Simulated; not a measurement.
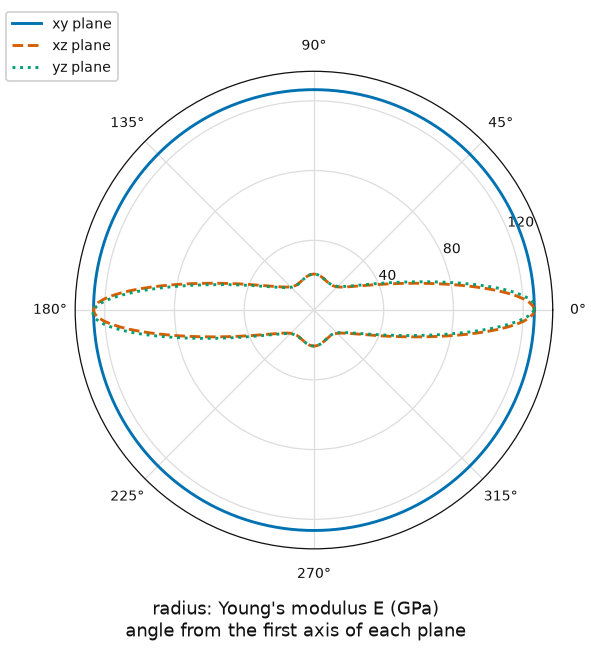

The plot gives the computed Young's modulus as a function of direction in the xy, xz and yz planes.

How it was computed, with an electronic-structure code: elastic stress-strain coefficients at zero temperature from small strains of the given cell, Voigt order xx yy zz yz xz xy, Cartesian axes of the cell vectors; plane waves with PAW datasets, Γ-centred k mesh. Level: PBEsol, no spin polarisation.

For which of these solids was it computed?
A. BaZrO₃, Pm-3m (No. 221), 14.6 Å³/atom, ions relaxed
B. Ca₂SnO₄, Pbam (No. 55), 12.9 Å³/atom, ions relaxed
C. ZrS₂, P-3m1 (No. 164), 22.4 Å³/atom, ions relaxed

C, ZrS₂: E along x, y, z: 126, 126, 20.6 GPa. The others give: Ca₂SnO₄, E along x, y, z: 207, 124, 206 GPa; BaZrO₃, E along x, y, z: 290, 290, 290 GPa.

Cost: 3 timed runs behind this (PBEsol elastic-constant) took 6.6 s to 12 min of wall time each, on 1 to 4 threads of various AMD EPYC, Arm Neoverse and Intel Xeon processors. Shared hosts; development build.
